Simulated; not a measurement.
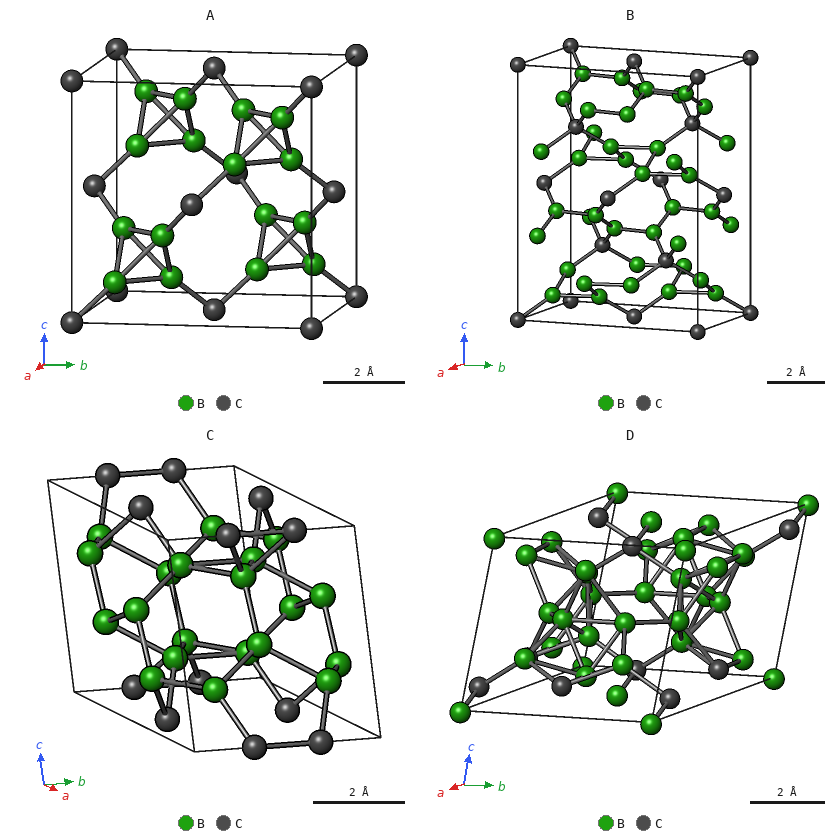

Four structures of B4C, each relaxed to rest (conventional cells in solid outline, small ones repeated, each panel with its own scale). Method: DFT PBE, scalar-relativistic, plane waves, PAW, without spin polarisation.

What are the structures shown?

A: 20 atoms a cell on a face-centred cubic lattice, F-43m; B: 40 atoms a cell on a face-centred orthorhombic lattice, Fddd; C: 20 atoms a cell on a base-centred monoclinic lattice, C2/m; D: 30 atoms a cell on a base-centred monoclinic lattice, Cm.

Rank them by energy, lowest first.

D, then A (+606 meV/atom), C (+659 meV/atom) and B (+678 meV/atom), energies at zero smearing.

Collect the results in a table.

| panel | structure | E − E(lowest) (meV/atom) | volume (Å³/atom) | gap (eV) |
| --- | --- | --- | --- | --- |
| D | Cm | 0 | 7.3 | 2.90 |
| A | F-43m | 606 | 10.9 | 1.54 |
| C | C2/m | 659 | 7.2 | metal |
| B | Fddd | 678 | 7.5 | metal |

Some of these may be structure types tried for this composition rather than known phases, and the most stable form need not be among them. Gaps are taken on the k-mesh or band path of each run.

Cost: 4 timed runs behind this (PBE cell relaxation; inputs of 5 to 15 atoms) needed 15 s to 4.9 min of wall time each, on one thread of Intel Xeon at 2.5 GHz (Skylake/Cascade Lake), where recorded. Some hosts were shared with other jobs. The program was a development build.
